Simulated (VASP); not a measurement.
## A series of single points on YHSe

System: YHSe (3 atoms in the cell).
Method: Kohn-Sham DFT of a periodic cell, PBE, VASP PAW PBE potentials, recommended, no spin polarisation (VASP 6.6.1).

The 7 runs differ only in the geometry, by an even scaling of the cell at fixed fractional positions. The structure derives from a Materials Project entry.

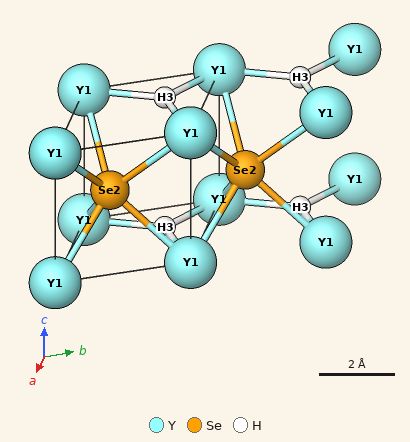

Figure 1. The structure of run 4 (ball-and-stick view of the cell of the calculation, repeated 1 × 2 × 1, seen at an oblique angle; atoms are numbered from 1 in the order of the input).

### INCAR of run 4
```
SYSTEM = YHSe
PREC     = Accurate       ! precision mode
ENCUT    = 520            ! plane-wave cutoff, eV
EDIFF    = 1E-7           ! SCF threshold, eV
ISMEAR   = -1             ! smearing method
SIGMA    = 0.05           ! smearing width, eV
LREAL    = .FALSE.        ! projectors in reciprocal space
LASPH    = .TRUE.         ! aspherical terms in the spheres
NELM     = 80             ! most SCF steps
ALGO     = Normal         ! electronic algorithm
ISIF     = 2              ! what is computed and relaxed
LWAVE    = .FALSE.        ! write WAVECAR
LCHARG   = .FALSE.        ! write CHGCAR
GGA      = PE             ! functional
NBANDS   = 16             ! bands
```

### KPOINTS of run 4
```
Automatic mesh
0
G
  8 8 7
  0 0 0
```

### POSCAR of run 4
```
YHSe
1.0
    3.8409313358      0.0000000000      0.0000000000
   -1.9204656679      3.3263441110      0.0000000000
    0.0000000000      0.0000000000      3.9155495600
Y Se H
1 1 1
Direct
    0.0000000000      0.0000000000      0.0000000000
    0.6666666667      0.3333333333      0.5000000000
    0.3333333333      0.6666666667      0.0000000000
```

Command:
```bash
cat potpaw_PBE.64/Y_sv/POTCAR potpaw_PBE.64/Se/POTCAR potpaw_PBE.64/H/POTCAR > POTCAR
mpirun -np 1 vasp_std > vasp.out
```

Lattice vectors (Å) and fractional positions of run 4:
```
   3.840931    0.000000    0.000000
  -1.920466    3.326344    0.000000
   0.000000    0.000000    3.915550
Y   0.000000  0.000000  0.000000
Se  0.666667  0.333333  0.500000
H   0.333333  0.666667  0.000000
```

Run 2 has the same physical settings and fractional positions; its lattice vectors (Å) are:
```
   3.789020    0.000000    0.000000
  -1.894510    3.281388    0.000000
   0.000000    0.000000    3.862630
```

### Results, with one run withheld

```tsv
run	volume per atom (Å³)	free energy per atom, from the lowest run given (meV)	pressure (GPa)	gap on the mesh (eV)
1	15.675	18.38	5.95	1.59
2	16.008	?	?	?
3	16.342	2.17	1.88	1.59
4	16.675	0.00	0.14	1.59
5	17.009	1.28	−1.43	1.59
6	17.342	5.67	−2.85	1.59
7	17.676	12.88	−4.13	1.58
```

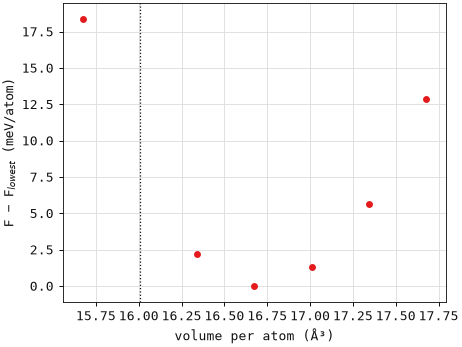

Figure 2. Free energy per atom of the runs given; the dotted line marks run 2.

Fit the runs given and predict run 2.

A cubic polynomial in V^(−2/3) (the Birch–Murnaghan form), fitted to the 6 runs given, misses them by under 0.01 meV per atom. With x = V^(−2/3) − 0.15266 Å⁻², it reads F = 0.021326 − 262.19 x + 4.1097e+05 x² + 1.7167e+05 x³ (meV per atom). At run 2 it gives 8.17 meV per atom, and the run itself gives 8.16. The slope of the fit gives a pressure −dF/dV of 3.86 GPa there, and the run prints 3.81 GPa. The two needn't agree exactly: the fit is approximate, and the printed stress carries an error of its own. The fit has its minimum at 16.713 Å³ per atom, where V d²F/dV² gives 82 GPa. Cell shape and fractional positions are held, so this is the stiffness under even scaling; the relaxed bulk modulus wasn't computed.

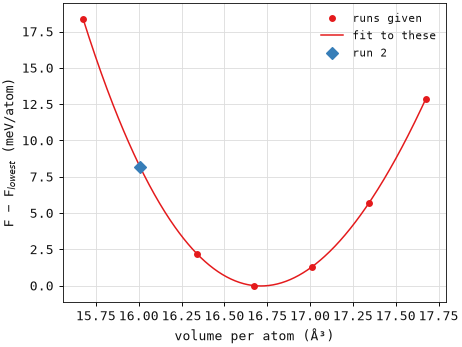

Figure 3. The fit and the withheld run.

### OSZICAR and lines of OUTCAR (run 2)
```
N       E                     dE             d eps       ncg     rms          rms(c)
DAV:   1     0.618870092874E+02    0.61887E+02   -0.89498E+03  1280   0.106E+03
DAV:   2    -0.155799365992E+02   -0.77467E+02   -0.74608E+02  1736   0.211E+02
DAV:   3    -0.187211754150E+02   -0.31412E+01   -0.31260E+01  1752   0.346E+01
DAV:   4    -0.188077716656E+02   -0.86596E-01   -0.86551E-01  1736   0.512E+00
DAV:   5    -0.188091414433E+02   -0.13698E-02   -0.13697E-02  1672   0.541E-01    0.299E+01
DAV:   6    -0.178106764143E+02    0.99847E+00   -0.12030E+00  1584   0.657E+00    0.213E+01
DAV:   7    -0.177011732920E+02    0.10950E+00   -0.11986E+00  1752   0.645E+00    0.481E+00
DAV:   8    -0.176611378876E+02    0.40035E-01   -0.33133E-01  1432   0.333E+00    0.358E-01
DAV:   9    -0.176576835740E+02    0.34543E-02   -0.20178E-02  1376   0.885E-01    0.229E-01
DAV:  10    -0.176576605841E+02    0.22990E-04   -0.12564E-03  1776   0.245E-01    0.228E-01
DAV:  11    -0.176576771851E+02   -0.16601E-04   -0.10400E-04  1584   0.812E-02    0.363E-02
DAV:  12    -0.176576632408E+02    0.13944E-04   -0.69564E-05  1656   0.480E-02    0.142E-02
DAV:  13    -0.176576633643E+02   -0.12348E-06   -0.39135E-06  1600   0.144E-02    0.695E-03
DAV:  14    -0.176576632549E+02    0.10940E-06   -0.54574E-07  1808   0.384E-03    0.295E-03
DAV:  15    -0.176576631807E+02    0.74246E-07   -0.69909E-08  1000   0.189E-03
   1 F= -.17657663E+02 E0= -.17657663E+02  d E =-.130754E-08
[... from OUTCAR:]
  free energy    TOTEN  =       -17.65766318 eV
  energy without entropy =      -17.65766318  energy(sigma->0) =      -17.65766318
 E-fermi :   4.9758     XC(G=0): -10.4338     alpha+bet :-11.4025
  free  energy   TOTEN  =       -17.6576631807 eV
  energy  without entropy=      -17.6576631794  energy(sigma->0) =      -17.65766318
```

Wall times with 3 atoms in the input: PBE single point, 32 s; PBE equation of state (6 runs), 30 to 39 s each. They ran on one MPI rank of Intel Xeon Platinum 8488C (Sapphire Rapids). This isn't a like-for-like benchmark. The hosts were shared with other jobs, which can slow a run.
